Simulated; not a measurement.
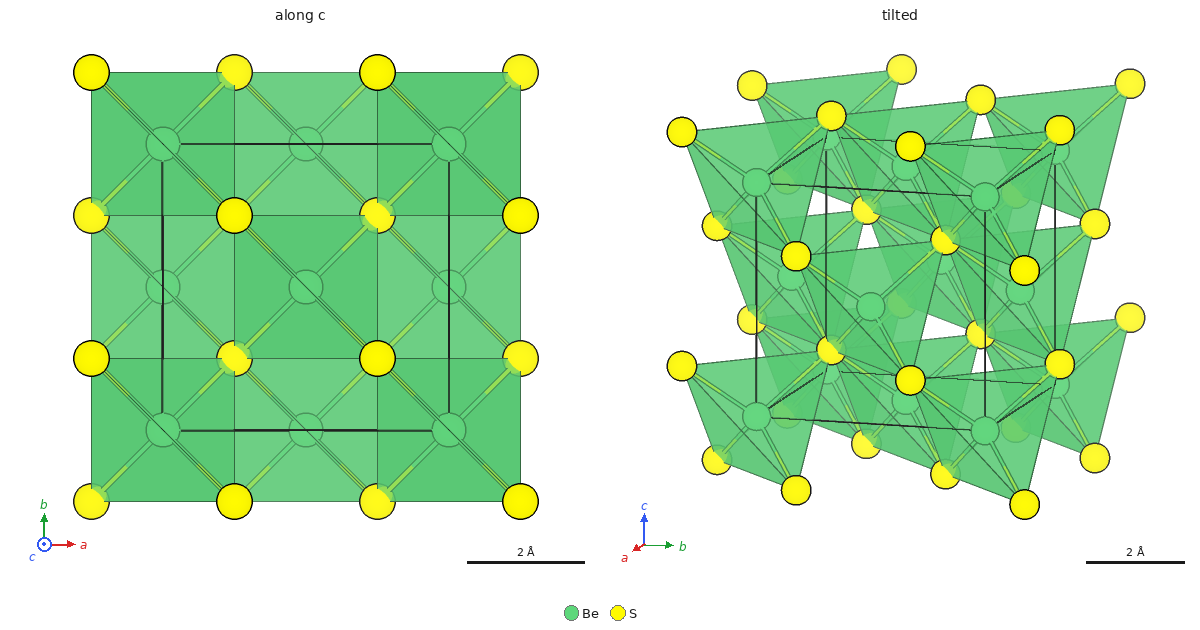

Polyhedral representation of a periodic structure, projected along the c axis and slightly off an axis. The parallelepiped is the conventional unit cell. Some atoms of the next cells are drawn as well.

BeS, space group F-43m (No. 216), a = 4.92 Å, b = 4.92 Å, c = 4.92 Å, α = 90.00°, β = 90.00°, γ = 90.00°.

Method: DFT PBE, scalar-relativistic, plane waves, PAW; a kinetic-energy cutoff of 420 eV, k-points about 0.28 Å⁻¹ apart, Gaussian smearing of 0.02 eV, no spin polarisation.

Question: What is the band gap, if any?

Answer: An insulator at this level, with a gap of 3.21 eV on the k-mesh (the true edges may lie between mesh points, so the gap can be somewhat smaller).

Question: Under what pressure is the structure?

Answer: The computed pressure is -2.6 GPa (stretched: it would shrink).

The structure comes from a structure based on an entry of the Crystallography Open Database. The cell was then strained or its atoms displaced on purpose. A calculation with the program used it as input.

Timing: the PBE single point behind this (2 atoms in its input) took 0.94 s of wall time on one thread of Intel Xeon Platinum 8488C (Sapphire Rapids), with a peak memory of 0.33 GiB. The host was shared, and the program was a development build.
